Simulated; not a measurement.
The structure in question:

```yaml
crystal:
  lattice:
    - [4.68637, 0.00000, 0.00000]
    - [0.00000, 7.95390, 0.00000]
    - [0.00000, 0.00000, 8.75636]
  atoms:
    - { symbol: Al, position: [0.75000, 0.57952, 0.75000] }
    - { symbol: Al, position: [0.75000, 0.92048, 0.75000] }
    - { symbol: Al, position: [0.50000, 0.67048, 0.50000] }
    - { symbol: Al, position: [0.50000, 0.32952, 0.50000] }
    - { symbol: Ru, position: [0.75000, 0.25000, 0.75000] }
    - { symbol: Ru, position: [0.50000, 0.00000, 0.50000] }
    - { symbol: Al, position: [0.75000, 0.07952, 0.25000] }
    - { symbol: Al, position: [0.75000, 0.42048, 0.25000] }
    - { symbol: Al, position: [0.50000, 0.17048, 0.00000] }
    - { symbol: Al, position: [0.50000, 0.82952, 0.00000] }
    - { symbol: Ru, position: [0.75000, 0.75000, 0.25000] }
    - { symbol: Ru, position: [0.50000, 0.50000, 0.00000] }
    - { symbol: Al, position: [0.25000, 0.57952, 0.25000] }
    - { symbol: Al, position: [0.25000, 0.92048, 0.25000] }
    - { symbol: Al, position: [0.00000, 0.67048, 0.00000] }
    - { symbol: Al, position: [0.00000, 0.32952, 0.00000] }
    - { symbol: Ru, position: [0.25000, 0.25000, 0.25000] }
    - { symbol: Ru, position: [0.00000, 0.00000, 0.00000] }
    - { symbol: Al, position: [0.25000, 0.07952, 0.75000] }
    - { symbol: Al, position: [0.25000, 0.42048, 0.75000] }
    - { symbol: Al, position: [0.00000, 0.17048, 0.50000] }
    - { symbol: Al, position: [0.00000, 0.82952, 0.50000] }
    - { symbol: Ru, position: [0.25000, 0.75000, 0.75000] }
    - { symbol: Ru, position: [0.00000, 0.50000, 0.50000] }
```

Work out the structure from the coordinates.

The formula is Al₂Ru. The lattice is face-centred orthorhombic and the space group Fddd (No. 70). With Z = 8, the cell contains 16 Al, 8 Ru. The neighbours of Al are five Al and five Ru (2.59 to 2.71 Å to Al, 2.56 to 2.71 Å to Ru). Each Ru atom is coordinated by ten Al at 2.56 to 2.71 Å. Some metal-metal contacts may not be counted. The bonds build a three-dimensional framework.

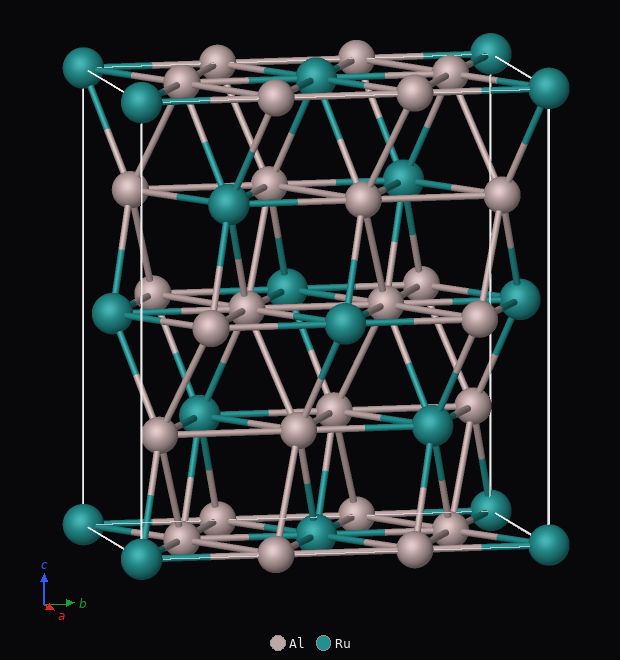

A ball-and-stick rendering, viewed slightly off an axis. Lines trace the edges of the conventional unit cell. Colours: aluminium light grey, ruthenium teal.

The model was built from a structure listed in the Materials Project. It is drawn as it came out of a relaxation with DFT PBE+D3(BJ), scalar-relativistic, plane waves, PAW.

Timing: the PBE+D3(BJ) cell relaxation behind this (6 atoms in its input) needed 2.7 min on one thread of Intel Xeon at 2.7 GHz, with a peak memory of 0.62 GiB. Command: `dft run input.yaml --threads 1 --pin off --max-ram 2560MiB --backend cpu --events-out ev --progress --plain --runs-dir out`. The host was shared with other jobs. The program was a development build.
